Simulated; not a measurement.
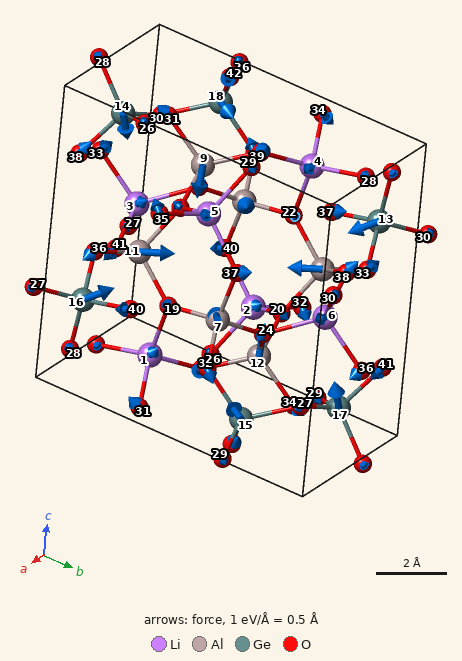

Starting geometry of a crystal of LiAlGeO4 (set up in R-3) with the computed forces as blue arrows. The picture is a ball-and-stick view of the cell of the calculation, seen slightly off an axis.

The calculation used DFT, PBE, plane-wave PAW, default files, scalar-relativistic.

Input
```yaml
crystal:
  lattice:
    - [6.884, 3.9744792531, 3.064]
    - [-6.884, 3.9744792531, 3.064]
    - [0.0, -7.9489585062, 3.064]
  atoms:
    - { symbol: Li, position: [0.4556, 0.2287, 0.0558] }
    - { symbol: Li, position: [0.0558, 0.4556, 0.2287] }
    - { symbol: Li, position: [0.2287, 0.0558, 0.4556] }
    - { symbol: Li, position: [0.5444, 0.7713, 0.9442] }
    - { symbol: Li, position: [0.9442, 0.5444, 0.7713] }
    - { symbol: Li, position: [0.7713, 0.9442, 0.5444] }
    - { symbol: Al, position: [0.7954, 0.5674, 0.3868] }
    - { symbol: Al, position: [0.3868, 0.7954, 0.5674] }
    - { symbol: Al, position: [0.5674, 0.3868, 0.7954] }
    - { symbol: Al, position: [0.2046, 0.4326, 0.6132] }
    - { symbol: Al, position: [0.6132, 0.2046, 0.4326] }
    - { symbol: Al, position: [0.4326, 0.6132, 0.2046] }
    - { symbol: Ge, position: [0.1308, 0.8998, 0.7207] }
    - { symbol: Ge, position: [0.7207, 0.1308, 0.8998] }
    - { symbol: Ge, position: [0.8998, 0.7207, 0.1308] }
    - { symbol: Ge, position: [0.8692, 0.1002, 0.2793] }
    - { symbol: Ge, position: [0.2793, 0.8692, 0.1002] }
    - { symbol: Ge, position: [0.1002, 0.2793, 0.8692] }
    - { symbol: O, position: [0.6388, 0.3357, 0.3068] }
    - { symbol: O, position: [0.3068, 0.6388, 0.3357] }
    - { symbol: O, position: [0.3357, 0.3068, 0.6388] }
    - { symbol: O, position: [0.3612, 0.6643, 0.6932] }
    - { symbol: O, position: [0.6932, 0.3612, 0.6643] }
    - { symbol: O, position: [0.6643, 0.6932, 0.3612] }
    - { symbol: O, position: [0.286, 0.9776, 0.9539] }
    - { symbol: O, position: [0.9539, 0.286, 0.9776] }
    - { symbol: O, position: [0.9776, 0.9539, 0.286] }
    - { symbol: O, position: [0.714, 0.0224, 0.0461] }
    - { symbol: O, position: [0.0461, 0.714, 0.0224] }
    - { symbol: O, position: [0.0224, 0.0461, 0.714] }
    - { symbol: O, position: [0.5857, 0.2512, 0.9131] }
    - { symbol: O, position: [0.9131, 0.5857, 0.2512] }
    - { symbol: O, position: [0.2512, 0.9131, 0.5857] }
    - { symbol: O, position: [0.4143, 0.7488, 0.0869] }
    - { symbol: O, position: [0.0869, 0.4143, 0.7488] }
    - { symbol: O, position: [0.7488, 0.0869, 0.4143] }
    - { symbol: O, position: [0.957, 0.6706, 0.6227] }
    - { symbol: O, position: [0.6227, 0.957, 0.6706] }
    - { symbol: O, position: [0.6706, 0.6227, 0.957] }
    - { symbol: O, position: [0.043, 0.3294, 0.3773] }
    - { symbol: O, position: [0.3773, 0.043, 0.3294] }
    - { symbol: O, position: [0.3294, 0.3773, 0.043] }
kpoints:
  mp_grid: { grid: [3, 3, 3] }
scf:
  occupations: { method: fermi_dirac, width: 0.02 }
hamiltonian:
  xc: pbe
  pseudopotentials: { kind: paw }
output:
  forces: true
  stress: true
  populations: true
  efg:
    quadrupole_moments_barn: { Li: -0.0401, Al: 0.1466, Ge: -0.196, O: -0.02558 }
    contact_densities: true
relax:
  f_tol: 0.02
  max_steps: 60
```

Run as
```bash
dft run input.yaml --threads 1 --pin off --max-ram 3072MiB --backend cpu --events-out ev --progress --plain --runs-dir out
```

Q: What follows when this structure is relaxed?

A: It isn't relaxed: the largest force vector, on Al atoms, is 2.08 eV/Å. The final displacements follow the starting forces only in part (cosine between the two patterns 0.49). The largest moves, 0.13 Å, are those of Li1, Li2, Li3, Li4, Li5 and Li6. Li3 goes roughly along [1 3 2]. By element the largest moves are Li 0.13 Å, O 0.12 Å, Ge 0.08 Å, Al 0.03 Å. The cell doesn't change. Among the contacts that change: Li1–O25 1.903 → 1.988 Å, Li1–O19 1.932 → 1.883 Å, Li1–O42 1.902 → 1.946 Å, Al10–O22 1.775 → 1.732 Å. Among the angles between lasting bonds that change: O24–Li6–O38 107.5° → 113.6°, O34–Ge17–O41 109.2° → 115.0°, O30–Li6–O38 110.6° → 105.1°. The space group stays R-3 (No. 148). After 4 geometry steps the energy has fallen by 27.4 meV per atom. Largest force component: 1.5 eV/Å at the start, 0.017 eV/Å at the end. The run took 2 min on 1 thread of Intel(R) Xeon(R) Platinum 8488C (Sapphire Rapids), on a shared host, peak memory 1.2 GiB.
